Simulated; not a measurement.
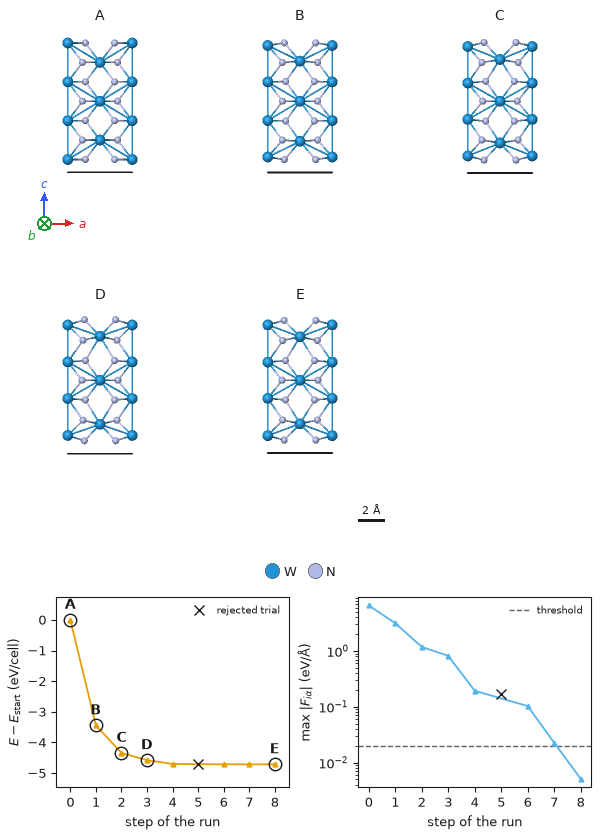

Frames of a relaxation of a slab of composition WN₂ (cut from the R-3m phase), marked on the history of the run. A ball-and-stick model of the cell of the calculation, outlined in the plane, without the vacuum (origin shifted), seen along the b axis.

The slab is the (1 1 0) face of WN2.

These are results of an electronic-structure code, DFT PBE, scalar-relativistic, plane waves, PAW, not measurements.

Input
```yaml
crystal:
  lattice:
    - [5.226989736, 0.0, 0.0]
    - [1.742329912, 5.7177187278, 0.0]
    - [0.0, 0.0, 24.0534117934]
  atoms:
    - { symbol: W, position: [0.5, 0.0, 0.3118060783] }
    - { symbol: "N", position: [0.227281274, 0.8181561781, 0.3118060783] }
    - { symbol: "N", position: [0.772718726, 0.1818438219, 0.3118060783] }
    - { symbol: W, position: [0.0, 0.0, 0.3745373855] }
    - { symbol: "N", position: [0.727281274, 0.8181561781, 0.3745373855] }
    - { symbol: "N", position: [0.272718726, 0.1818438219, 0.3745373855] }
    - { symbol: W, position: [0.5, 0.0, 0.4372686928] }
    - { symbol: "N", position: [0.227281274, 0.8181561781, 0.4372686928] }
    - { symbol: "N", position: [0.772718726, 0.1818438219, 0.4372686928] }
    - { symbol: W, position: [0.0, 0.0, 0.5] }
    - { symbol: "N", position: [0.727281274, 0.8181561781, 0.5] }
    - { symbol: "N", position: [0.272718726, 0.1818438219, 0.5] }
    - { symbol: W, position: [0.5, 0.0, 0.5627313072] }
    - { symbol: "N", position: [0.227281274, 0.8181561781, 0.5627313072] }
    - { symbol: "N", position: [0.772718726, 0.1818438219, 0.5627313072] }
    - { symbol: W, position: [0.0, 0.0, 0.6254626145] }
    - { symbol: "N", position: [0.727281274, 0.8181561781, 0.6254626145] }
    - { symbol: "N", position: [0.272718726, 0.1818438219, 0.6254626145] }
    - { symbol: W, position: [0.5, 0.0, 0.6881939217] }
    - { symbol: "N", position: [0.227281274, 0.8181561781, 0.6881939217] }
    - { symbol: "N", position: [0.772718726, 0.1818438219, 0.6881939217] }
basis:
  ecutwfc: 420
kpoints:
  mp_grid: { grid: [7, 6, 1] }
hamiltonian:
  xc: pbe
scf:
  occupations: { method: gaussian, width: 0.05 }
output:
  forces: true
  eigenvalues: true
relax:
  adjacent_minimum: "off"
  f_tol: 0.02
  max_steps: 60
efield:
  axis: 3
  dipole_correction: true
  ramp_width: 0.04
```

Command:
```bash
dft run input.yaml --threads 4 --pin off --max-ram 9216MiB --backend cpu --events-out ev --progress --plain --runs-dir out
```

Question: Describe the path.

Answer: The largest moves, 0.36 Å, are those of W4 and W16. W4 goes along the normal (−c). By element the largest moves are W 0.36 Å, N 0.20 Å. The cell stays as it was. Near-neighbour distances that change, for instance: W10–W16 3.018 → 3.379 Å, W13–W16 3.018 → 3.274 Å, W16–W19 3.018 → 2.773 Å, N14–W16 2.029 → 2.267 Å. Bond angles that change, for instance: W4–N8–W10 96.1° → 104.1°, W16–N17–W19 96.1° → 90.0°, W4–N8–W7 96.1° → 100.8°. Over 7 accepted moves (8 points after the start) the energy falls by 4.713 eV per cell of the calculation. The largest force component goes from 6.6 to 0.0051 eV/Å. The line search rejected the trial step at point 5 of the run, counted from 0. The run took 10 min on 4 threads of Arm Neoverse V1 (shared host), peak memory 2.4 GiB. From step 0 to 1: W atoms move most (0.19 Å), energy −3.442 eV per cell of the calculation. From step 1 to 2: W atoms move most (0.13 Å), energy −0.898 eV per cell of the calculation. From step 2 to 3: W atoms move most (0.18 Å), energy −0.238 eV per cell of the calculation. From step 3 to 8: N atoms move most (0.06 Å), energy −0.135 eV per cell of the calculation.

```tsv
step	E − E(0), meV/atom	largest force component, eV/Å	note
0	0.00	6.5632	
1	-163.92	3.1582	
2	-206.68	1.1873	
3	-218.01	0.8200	
4	-223.81	0.1942	
5	-223.71	0.1709	rejected
6	-224.39	0.1032	
7	-224.43	0.0228	
8	-224.43	0.0051
```
